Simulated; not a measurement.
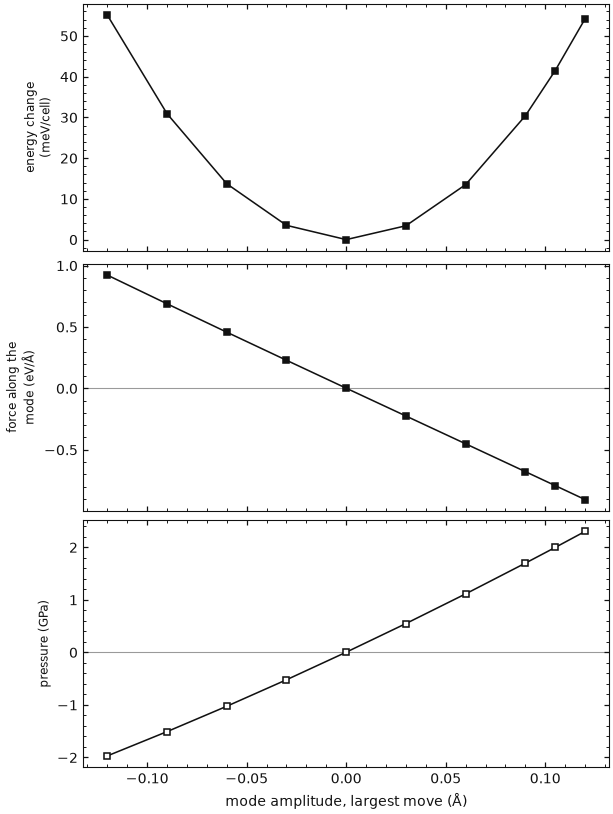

Plotted: energy change, force along the mode and pressure against mode amplitude for BiBrO, space group P4/nmm (No. 129).

Starting cell:
```xyz
6
Lattice="3.9061 0.0000 0.0000 0.0000 3.9061 0.0000 0.0000 0.0000 8.2838" Properties=species:S:1:pos:R:3 pbc="T T T"
Bi    0.0000    1.9530    1.2537
Bi    1.9530    0.0000    7.0301
Br    0.0000    1.9530    5.4860
Br    1.9530    0.0000    2.7977
O     0.0000    0.0000    0.0000
O     1.9530    1.9530    0.0000
```

Displacement pattern for amplitude 1 (x, y, z for each atom, in the order of the cell):
```json
{"atom": "Bi1", "x": "0.00", "y": "0.00", "z": "-0.25"}
{"atom": "Bi2", "x": "0.00", "y": "0.00", "z": "0.25"}
{"atom": "Br3", "x": "0.00", "y": "0.00", "z": "1.00"}
{"atom": "Br4", "x": "0.00", "y": "0.00", "z": "-1.00"}
{"atom": "O5", "x": "0.00", "y": "0.00", "z": "0.00"}
{"atom": "O6", "x": "0.00", "y": "0.00", "z": "0.00"}
```

Method: a normal mode of the cell frozen into a crystal at growing amplitude, by plane-wave density functional theory with PAW datasets, free energies less that of the undisturbed cell, pressure positive in compression; scalar-relativistic. Level: PBEsol, no spin polarisation.

wave cutoff 420 eV; k mesh 8×8×4; occupations Gaussian; smearing width 0.05 eV; k shift (0, 0, 0) (mesh steps); start relaxed.

Is the starting structure at a minimum along this coordinate?

Yes: the energy rises on both sides of the starting structure, which is therefore a minimum along this path.

What does the force along the mode do across the range?

It falls from 0.92 eV/Å at mode amplitude −0.120 Å to −0.91 eV/Å at 0.120 Å, and changes sign near 0.000 Å.

Read off the course of the pressure.

It rises from −1.971 GPa at mode amplitude −0.120 Å to 2.302 GPa at 0.120 Å, and changes sign near 0.000 Å.

What does the calculation give for the harmonic force constant k (E = k x²/2 near the start)?

7.56 eV/Å².

What does the calculation give for the phonon wavenumber?

105 cm⁻¹.

Cost: 10 of the runs behind this (PBEsol single point; inputs of 6 atoms) took 6.3 to 10 s of wall time each (median 6.5 s), on 2 threads of Arm Neoverse V1. Launch command: `dft run input.yaml --threads 2 --pin off --max-ram 5120MiB --backend cpu --events-out ev --progress --plain --runs-dir out`. The hosts were shared with other jobs. The program was a development build.
